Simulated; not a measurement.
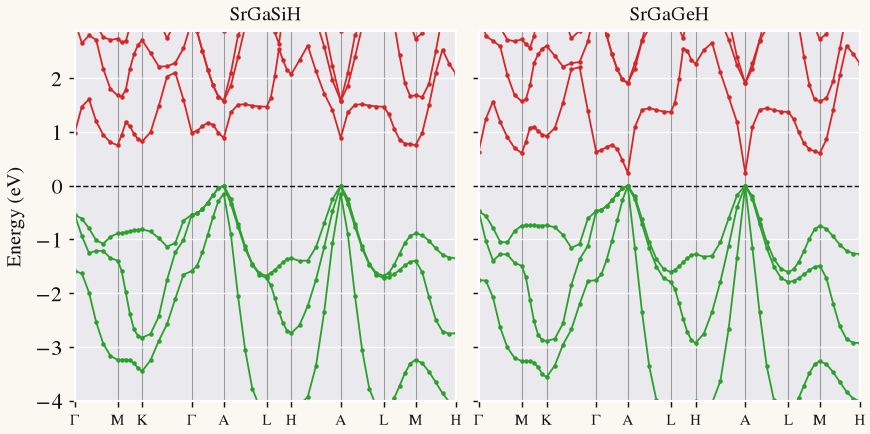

Band structures of two compounds with space group P3m1 and 4 atoms in the cell that differ in one element, each in its own cell. Zero is the valence-band top, or the Fermi level for a metal. DFT with PBE, PAW plane waves, no spin polarisation.

Q: What does putting Ge in place of Si do to the gap?

A: Gaps along the path: SrGaSiH 0.75 eV (indirect), at 19.8 Å³ per atom; SrGaGeH 0.24 eV (direct), at 20.3 Å³ per atom. Going from Si to the heavier Ge narrows the gap by 0.51 eV.

SrGaSiH: the structure was built from a prototype or by substitution, so it need not be a known phase. SrGaSiH: the atoms aren't at rest in this cell (largest force 1.3 eV/Å), so the relaxed material can differ.

Run times: of two timed runs behind this (inputs of 4 atoms), the shorter took 37 s of wall time and the longer 50 s, on one thread (processor not recorded). The program was a development build.
